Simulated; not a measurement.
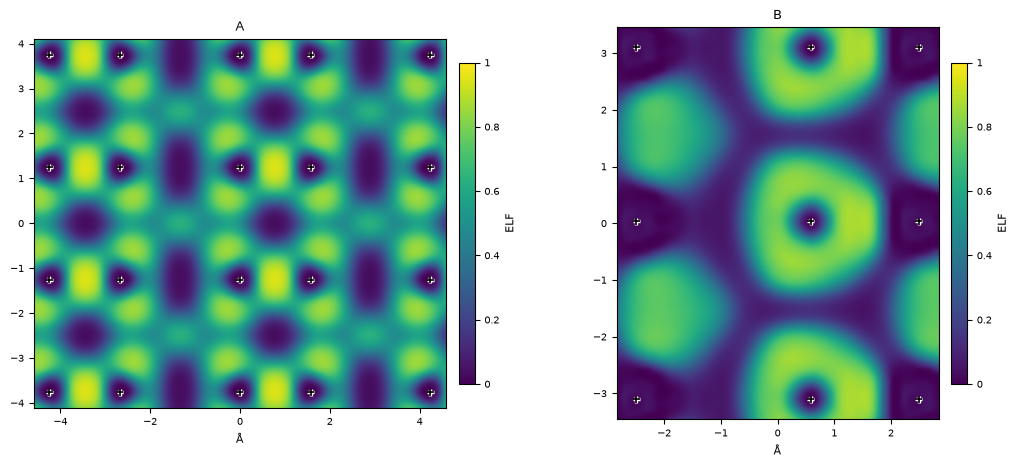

The electron localisation function of 2 systems, each on a plane through atoms (crosses mark nuclei in the plane).

Method: DFT r2SCAN, scalar-relativistic, plane waves, PAW.

System 1: C, the (010) plane of the conventional cell. Space group Cmmm; a cell that goes back to a database of computed crystals (as listed there, or changed since), not necessarily the ambient phase.

```
C
1.0
     4.24120    0.00000    0.00000
     0.00000    8.73892    0.00000
     0.00000    0.00000    2.50471
C
16
Direct
  0.31476 0.66658 0.00000
  0.81476 0.16658 0.00000
  0.18524 0.83342 0.00000
  0.68524 0.33342 0.00000
  0.18524 0.16658 0.00000
  0.68524 0.66658 0.00000
  0.31476 0.33342 0.00000
  0.81476 0.83342 0.00000
  0.31553 0.91080 0.50000
  0.81553 0.41080 0.50000
  0.18447 0.58920 0.50000
  0.68447 0.08920 0.50000
  0.18447 0.41080 0.50000
  0.68447 0.91080 0.50000
  0.31553 0.08920 0.50000
  0.81553 0.58920 0.50000
```

System 2: AlN, the (110) plane of the conventional cell. Space group Pna2₁.

```yaml
crystal:
  lattice:
    - [0.00000, -5.38090, 0.00000]
    - [-3.10667, 0.00000, 0.00000]
    - [0.00000, 0.00000, -4.97840]
  atoms:
    - { symbol: Al, position: [0.16667, 0.51207, 0.99831] }
    - { symbol: Al, position: [0.66667, 0.98793, 0.99831] }
    - { symbol: Al, position: [0.33333, 0.01207, 0.49831] }
    - { symbol: Al, position: [0.83333, 0.48793, 0.49831] }
    - { symbol: N, position: [0.16667, 0.51086, 0.61669] }
    - { symbol: N, position: [0.66667, 0.98914, 0.61669] }
    - { symbol: N, position: [0.33333, 0.01086, 0.11669] }
    - { symbol: N, position: [0.83333, 0.48914, 0.11669] }
```

Which map belongs to which system?

Panel A is system 1, C: the plane holds C. C–C (1.57 Å): the ELF peaks at about 0.95 between the atoms: localised, covalent bonding. Panel B is system 2, AlN: the plane holds Al and N. Al–N (1.90 Å): the ELF peaks at about 0.90 between the atoms: a shared but strongly polarised pair.

Wall times with 8 atoms in the input: r2SCAN single point, 6.5 s; r2SCAN cell relaxation, 18 s. They ran on 2 threads of Intel Xeon 6975P-C (Granite Rapids). Launch command: `dft run input.yaml --threads 2 --pin off --max-ram 5120MiB --backend cpu --events-out ev --progress --plain --runs-dir out`. The times give a sense of scale, and aren't a controlled comparison. The hosts were shared with other jobs. The program was a development build.
